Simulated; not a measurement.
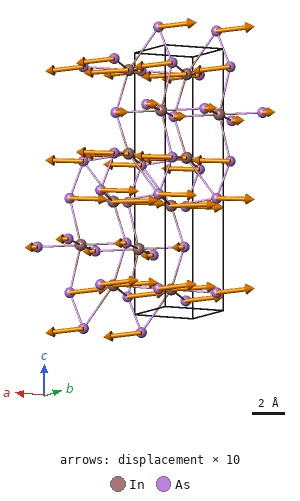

This is a relaxation of crystalline InAs (set up in Cmcm). The starting structure is drawn; orange arrows show the displacements (the part carried along by the change of the cell is left out), 10 times their true length.

Style: ball-and-stick. Shown: the cell of the calculation, repeated 2 × 1 × 1 with one cell outlined, from a free direction.

These are results of DFT PBE, scalar-relativistic, plane waves, PAW, not measurements.

Input file:
```yaml
crystal:
  lattice:
    - [2.86342406, -2.98646688, 0.0]
    - [2.86342406, 2.98646688, 0.0]
    - [0.0, 0.0, 16.95043945]
  atoms:
    - { symbol: In, position: [0.586514, 0.413486, 0.09028201] }
    - { symbol: In, position: [0.04682799, 0.95317201, 0.75] }
    - { symbol: In, position: [0.586514, 0.413486, 0.40971799] }
    - { symbol: In, position: [0.95317201, 0.04682799, 0.25] }
    - { symbol: In, position: [0.413486, 0.586514, 0.59028201] }
    - { symbol: In, position: [0.413486, 0.586514, 0.90971799] }
    - { symbol: As, position: [0.07609801, 0.92390199, 0.06955098] }
    - { symbol: As, position: [0.44273901, 0.55726099, 0.25] }
    - { symbol: As, position: [0.92390199, 0.07609801, 0.93044902] }
    - { symbol: As, position: [0.55726099, 0.44273901, 0.75] }
    - { symbol: As, position: [0.92390199, 0.07609801, 0.56955098] }
    - { symbol: As, position: [0.07609801, 0.92390199, 0.43044902] }
basis:
  ecutwfc: 420
kpoints:
  mp_grid: { grid: [10, 10, 4] }
hamiltonian:
  xc: pbe
scf:
  occupations: { method: gaussian, width: 0.1 }
output:
  forces: true
  stress: true
  eigenvalues: true
relax:
  adjacent_minimum: "off"
  f_tol: 0.01
  max_steps: 80
  cell: { stress_tol: 0.05 }
```

Run as
```bash
dft run input.yaml --threads 1 --pin off --max-ram 2560MiB --backend cpu --events-out ev --progress --plain --runs-dir out
```

### Describe the change and its energy.

The energy falls by 5.2 meV per atom in 8 accepted moves (10 points after the start). Largest force component: 0.057 eV/Å at the start, 0.0023 eV/Å at the end. The pressure goes from −0.16 to 0.00 GPa. The line search rejected the trial step at point 7 of the run, counted from 0. At 1 point the geometry stayed and the basis and grid were re-selected for the new cell (energy shift of 0.1 meV per atom at most each time). The largest moves relative to the cell, 0.31 Å, are those of In1, In3, In5 and In6. In5 goes along [1 −1 0]. By element the largest moves are In 0.31 Å, As 0.26 Å. The drawn cell changes as follows: a = b 4.137 → 4.098 Å (−0.9 %), c 16.950 → 17.524 Å (+3.4 %), γ 92.4° → 90.7°; the volume changes by +1.5 %. Some distances before and after: In1–As9 3.377 → 3.792 Å, In2–As10 3.049 → 2.927 Å, In1–As7 3.069 → 2.951 Å, In2–As11 3.146 → 3.172 Å. Among the angles between lasting bonds that change: In2–As11–As12 145.4° → 163.8°, In5–As10–In6 144.8° → 161.8°, In5–As11–As12 75.8° → 88.3°. The space group stays Cmcm (No. 63). Cost: 39 min on 1 thread of Arm Neoverse V2 (shared host), peak memory 1.8 GiB.
